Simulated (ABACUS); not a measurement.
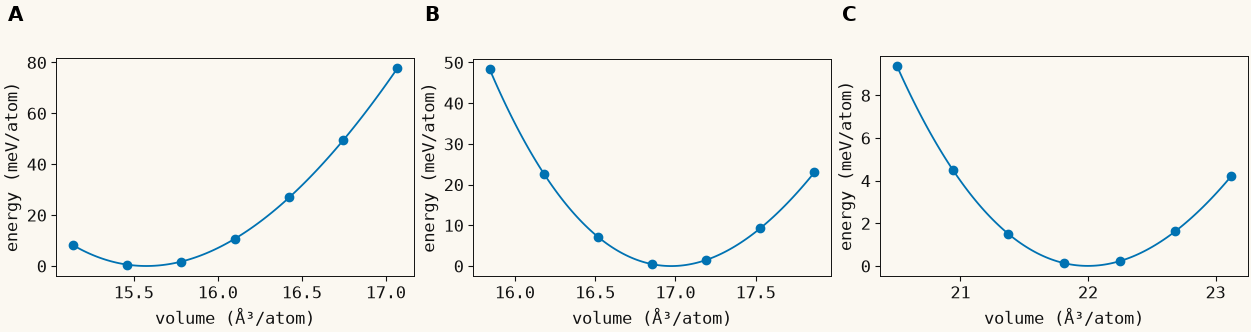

Each panel shows the energy against volume for one of these solids: Au, Fm-3m (No. 225); NaCl, Fm-3m (No. 225); NbP, I4_1md (No. 109).

How it was computed, with ABACUS 3.10.1: DFT in plane waves or numerical atomic orbitals with pseudopotentials, no spin polarisation; energies at scaled volumes of the given cell, shape and fractions fixed, counted from the fit's minimum, third-order Birch-Murnaghan fit. Level: PBEsol.

Match the panels to the solids.

Answer. A is NbP (energy from 0.56 meV/atom to 77.76 meV/atom, V0 15.57 Å³/atom, B0 204 GPa); B is Au (energy from 0.46 meV/atom to 48.31 meV/atom, V0 16.97 Å³/atom, B0 176 GPa); C is NaCl (energy from 0.13 meV/atom to 9.37 meV/atom, V0 22 Å³/atom, B0 25.8 GPa).

For Au, limits of the calculation: spin-orbit coupling left out, heavy elements.

For NbP, limits of the calculation: the atomic fractions, and in a volume scan the shape, are frozen while scaling, which makes layered, chain and framework solids too stiff.

Run times: 24 timed runs behind this (PBEsol equation of state) took 2.3 s to 18 min of wall time each (median 7.4 s), on 4 MPI ranks of AMD EPYC 7R43 (Zen 3) or Intel Xeon Platinum 8488C (Sapphire Rapids). Launch command: `OMP_NUM_THREADS=1 mpirun -np 4 abacus > log`. The hosts were shared, so the times are rough.
